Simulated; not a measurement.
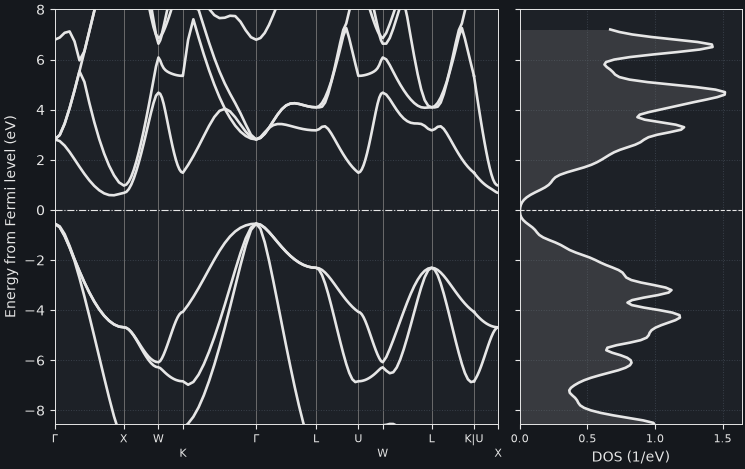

Band structure and density of states. Energies are counted from the Fermi level. The DOS curve is built from the levels of the k mesh with Gaussians 0.55 eV wide, which also blur the band edges; ripples of that width can come from the mesh.

System: zincblende BP, space group F-43m, 2 atoms in the primitive cell.

```xyz
2
Lattice="0.0000 2.2690 2.2690 2.2690 0.0000 2.2690 2.2690 2.2690 0.0000" Properties=species:S:1:pos:R:3 pbc="T T T"
P     3.4035    3.4035    3.4035
B     0.0000    0.0000    0.0000
```

Level of theory: PBEsol, built-in PAW, no spin polarisation, no spin-orbit coupling, 10×10×10 k mesh, 420 eV cutoff, Fermi-Dirac smearing of 0.05 eV.

Read off the fundamental gap and say whether it is direct.

Answer. The bands leave a gap. The gap along this path is 1.13 eV and indirect, from the valence-band top at Γ to the conduction-band bottom between Γ and X; the smallest direct gap is 3.36 eV, at Γ. At X the lowest conduction band lies only 0.10 eV higher.

How many bands meet at the valence-band top?

Answer. Three bands meet at the valence-band top at Γ: it is triply degenerate (spin aside).

How much do the top valence band and the lowest conduction band disperse along the path?

Answer. The top valence band spans 5.5 eV and the lowest conduction band 4.1 eV.

The PAW data sets were made with another functional. LDA, GGA and most meta-GGA functionals understate gaps.

Timing: the PBEsol band structure behind this (2 atoms in its input) took 1.1 s (wall time) on 2 threads of Intel Xeon Platinum 8375C (Ice Lake), with a peak memory of 0.34 GiB. The command was `dft run input.yaml --threads 2 --pin off --max-ram 5632MiB --backend cpu --events-out ev --progress --plain --runs-dir out`. The host was shared, and the program was a development build.
